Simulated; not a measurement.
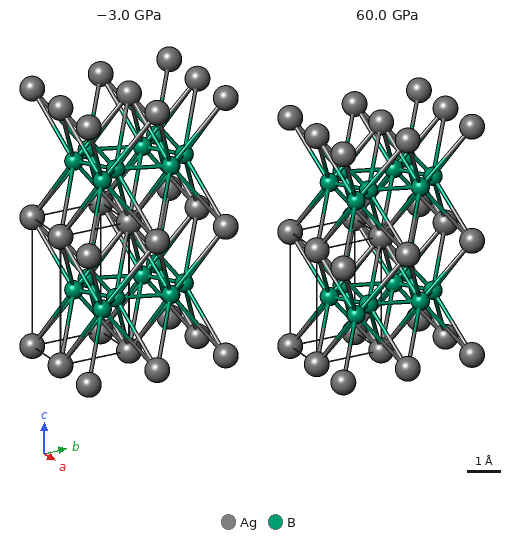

A crystal of AgB2 (set up in P6/mmm), relaxed (cell and atoms) at several target pressures. The picture shows the first and the last member. A ball-and-stick model of the cell of the calculation, repeated 2 × 2 × 2 with one cell outlined, seen slightly off an axis.

Computed with an electronic-structure code: DFT PBEsol, scalar-relativistic, plane waves, PAW. Set-up: plane-wave cutoff 420 eV; k-point mesh 18 × 18 × 10 at −3.0 to 15.0, 18 × 18 × 12 at 30.0 and 60.0 GPa; occupations gaussian; smearing width 0.1 eV; no spin polarisation; cell and atoms relaxed; force threshold 0.008 eV/Å.

```tsv
pressure (GPa)	volume (Å³/atom)	a (Å)	c (Å)
−3.0	10.506	3.020	3.990
0.0	10.299	3.006	3.948
3.0	10.116	2.993	3.911
8.0	?	?	?
15.0	9.524	2.949	3.794
30.0	8.979	2.906	3.684
60.0	8.222	2.838	3.537
```

One row is withheld. What does the calculation give there?

Answer. Murnaghan's form V = V₀(1 + B′P/B₀)^(−1/B′), with V₀ = 10.299 Å³ from the row at zero pressure, fits the other rows with B₀ = 162 GPa and B′ = 4.10 (largest miss 0.007 Å³). At 8.0 GPa it gives 10.299 × (1 + 4.10 × 8.0/162)^(−1/4.10) = 9.846 Å³ per atom. The calculation gives 9.847 Å³/atom (a = 2.974 Å, c = 3.857 Å). The estimate is 0.001 Å³/atom too low. From the first member to the last: Ag–B 2.650 → 2.411 Å, Ag–Ag 3.020 → 2.838 Å, B–B 1.744 → 1.638 Å.

The whole series:

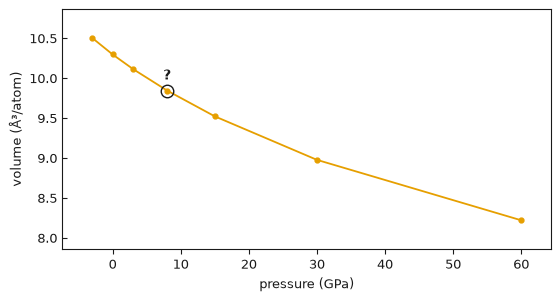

Whether another phase lies lower wasn't checked.

Cost: 7 of the runs behind this (inputs of 3 atoms) took 21 to 38 s of wall time each (median 25 s), on one thread of Arm Neoverse V1 or Arm Neoverse V2. For example: PBEsol cell relaxation, 21 s. Launch command of the longest: `dft run input.yaml --threads 1 --pin off --max-ram 2560MiB --backend cpu --events-out ev --progress --plain --runs-dir out`. The hosts were shared, so the times are rough. The program was a development build.
